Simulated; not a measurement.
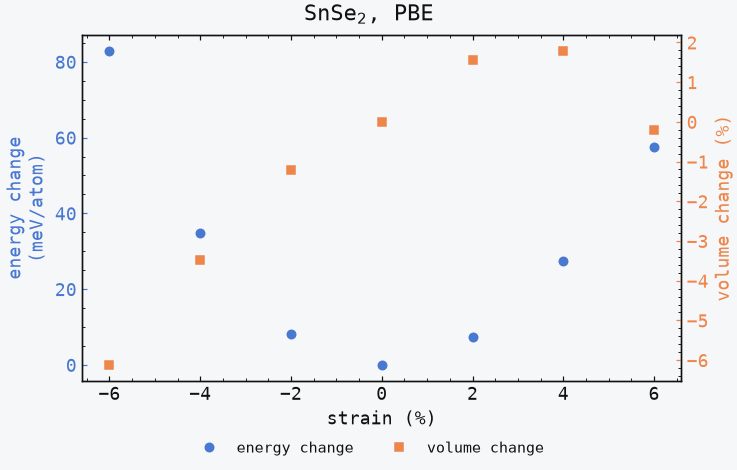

Caption: Energy change and volume change against strain for SnSe₂, space group P-3m1 (No. 164).

The energy rises on both sides of the starting structure, which is therefore the lowest of these points. The energy change is 82.81 meV/atom at strain −6 % and 57.60 meV/atom at 6 %; the lowest computed point is at strain 0 % (0.00 meV/atom), in a single well. The volume change goes from −6.12 % at strain −6 % to −0.21 % at 6 %, not monotonically, with a high of 1.78 % at 4 %.

Calculation: energy, stress and cell of a relaxed crystal along a series of strains, atoms and what the cell freedom names relaxed within the symmetry; plane waves with PAW datasets, Γ-centred k mesh; energies extrapolated to zero smearing. Level: PBE, no spin polarisation.

wave cutoff 420 eV; k mesh 12×12×4; occupations Gaussian; smearing width 0.02 eV; strain kind biaxial in the ab plane; cell freedom length and tilt of c free.

Cell as given: a = 3.872 Å, b = 3.872 Å, c = 6.971 Å, α = 90.00°, β = 90.00°, γ = 120.00°; 3 atoms.

Limits of the calculation: a crossing between the sampled k points may be missed; the gap is small or closes, and spin-orbit coupling could change it; coarse k mesh; narrow smearing for a metal; weakly bound, no dispersion correction.

One of the inputs:
```
crystal:
  lattice:
    - [3.8716723134, 0.0, 0.0]
    - [-1.9358361567, 3.3529665785, 0.0]
    - [0.0, 0.0, 6.9711010272]
  atoms:
    - { symbol: Sn, position: [0.0, 0.0, 0.0] }
    - { symbol: Se, position: [0.6666666667, 0.3333333333, 0.7712614523] }
    - { symbol: Se, position: [0.3333333333, 0.6666666667, 0.2287385477] }
basis:
  ecutwfc: 420
kpoints:
  mp_grid: { grid: [12, 12, 4] }
hamiltonian:
  xc: pbe
scf:
  occupations: { method: gaussian, width: 0.02 }
output:
  forces: true
  stress: true
  eigenvalues: true
```

Run as:
```bash
dft run input.yaml --threads 1 --pin off --max-ram 2560MiB --backend cpu --events-out ev --progress --plain --runs-dir out
```

Wall-clock times with 3 atoms in the input: PBE single point, 7.6 s; PBE cell relaxation (6 runs), 61 to 93 s each. They ran on one thread of Intel Xeon Platinum 8375C (Ice Lake). Each time covers all that its run computed. The hosts were shared with other jobs. The program was a development build.
